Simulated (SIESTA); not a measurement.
## Energy of Fe along an even scaling of the cell

System: Fe (Im-3m, 1 atom in the cell).
Method: Kohn-Sham DFT of a periodic cell, PBE, PseudoDojo 0.4 standard, converted to PSML, spin-polarised (SIESTA 5.4.2).

The 7 runs differ only in the geometry, by an even scaling of the cell at fixed fractional positions. The structure derives from an entry of the Crystallography Open Database.

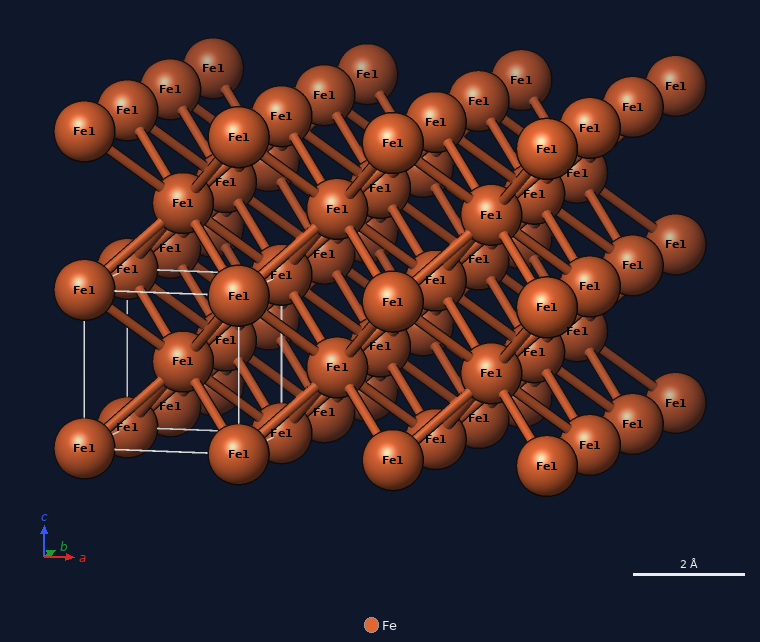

Figure 1. The structure of run 4 (ball-and-stick view of the cell 2 times as large as that of the calculation, set on its symmetry axes, repeated 3 × 3 × 2, seen slightly off an axis; atoms are numbered from 1 in the order of the input).

## Input of run 4
```
SystemName                      Fe
SystemLabel                     Fe
NumberOfSpecies                 1
NumberOfAtoms                   1
%block ChemicalSpeciesLabel
  1  26 Fe
%endblock ChemicalSpeciesLabel

LatticeConstant                 1.0 Ang
%block LatticeVectors
    -1.4430000000     1.4430000000     1.4430000000
     1.4430000000    -1.4430000000     1.4430000000
     1.4430000000     1.4430000000    -1.4430000000
%endblock LatticeVectors
AtomicCoordinatesFormat         Fractional
%block AtomicCoordinatesAndAtomicSpecies
     0.0000000000     0.0000000000     0.0000000000  1  Fe
%endblock AtomicCoordinatesAndAtomicSpecies

%block kgrid.MonkhorstPack
   13   0   0  0.0
    0  13   0  0.0
    0   0  13  0.0
%endblock kgrid.MonkhorstPack
XC.Functional                   GGA
XC.Authors                      PBE
PAO.BasisSize                   DZP
PAO.EnergyShift                 0.002 Ry
Mesh.Cutoff                     800 Ry
Spin                            polarized
%block DM.InitSpin
    1   3.000
%endblock DM.InitSpin
OccupationFunction              FD
ElectronicTemperature           0.05 eV
MaxSCFIterations                200
SCF.MustConverge                false
SCF.Mixer.Method                Pulay
SCF.Mixer.Weight                0.1
SCF.Mixer.History               10
SCF.DM.Tolerance                5.0e-05
SCF.H.Tolerance                 1.0e-03 eV
WriteForces                     true
Charge.Mulliken                 end
```

Command:
```bash
siesta Fe.fdf > Fe.out 2>&1
```

Run 5 differs from it as follows:
```diff
-    -1.4430000000     1.4430000000     1.4430000000
-     1.4430000000    -1.4430000000     1.4430000000
-     1.4430000000     1.4430000000    -1.4430000000
+    -1.4525565699     1.4525565699     1.4525565699
+     1.4525565699    -1.4525565699     1.4525565699
+     1.4525565699     1.4525565699    -1.4525565699
```

## Results, with one run withheld

```tsv
run	volume per atom (Å³)	free energy per atom, from the lowest run given (meV)	pressure (GPa)
1	11.298	0.43	1.32
2	11.538	0.00	−0.86
3	11.778	4.21	−4.60
4	12.019	12.64	−6.11
5	12.259	?	?
6	12.499	34.86	−9.74
7	12.740	50.54	−11.41
```

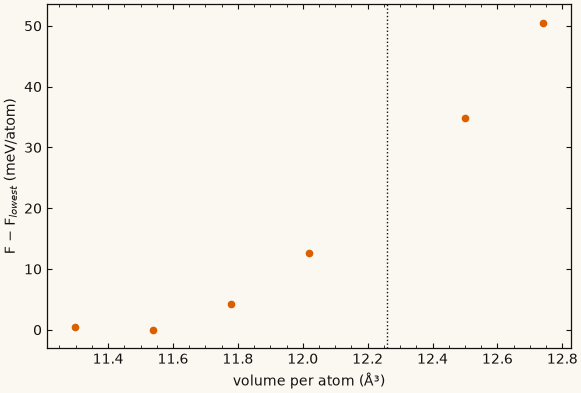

Figure 2. Free energy per atom of the runs given; the dotted line marks run 5.

Estimate the energy of run 5 from the others.

A cubic polynomial in V^(−2/3) (the Birch–Murnaghan form), fitted to the 6 runs given, misses them by at most 0.62 meV per atom. With x = V^(−2/3) − 0.19120 Å⁻², it reads F = 9.9017 − 3290 x + 2.5179e+05 x² + 2.3103e+06 x³ (meV per atom). At run 5 it gives 22.50 meV per atom, and the run itself gives 22.14. The slope of the fit gives a pressure −dF/dV of −7.85 GPa there, and the run prints −7.06 GPa. The two needn't agree exactly: the fit is approximate, and the printed stress carries an error of its own. The fit has its minimum at 11.416 Å³ per atom, where V d²F/dV² gives 142 GPa: the bulk modulus at this level, since symmetry fixes the shape and the positions.

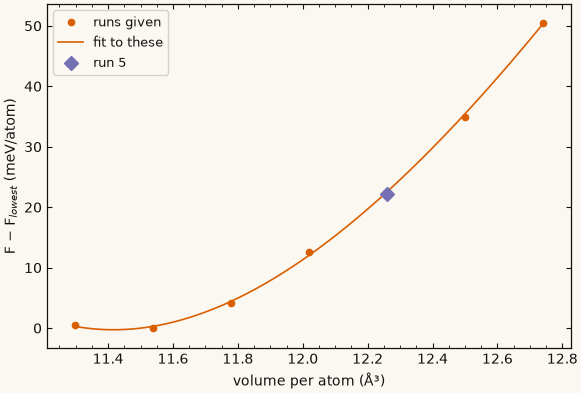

Figure 3. The fit and the withheld run.

## Some lines of the output (run 5)
```
[...]
outcell: Cell volume (Ang**3)        :     12.2591
stepf: Fermi-Dirac step function
siesta: Etot    =     -3409.461195
siesta: FreeEng =     -3409.469437
        iscf     Eharris(eV)        E_KS(eV)     FreeEng(eV)     dDmax    Ef(eV) dHmax(eV)
siesta: E_KS(eV) =            -3410.3579
siesta: E_KS - E_eggbox =     -3410.3579
siesta: Etot    =     -3410.357861
siesta: FreeEng =     -3410.367113
siesta:         Fermi =      -6.417423
siesta: Cell volume =         12.259116 Ang**3
    Orbital volume contribution        =           1.030726 eV
```

Notes: With a small basis of atomic orbitals these values can differ much from converged plane-wave results.

Time and hardware: 7 timed runs behind this (PBE single point) took 54 to 66 s of wall time each (median 60 s), on one thread of Intel Xeon 6975P-C (Granite Rapids). The hosts were shared with other jobs.
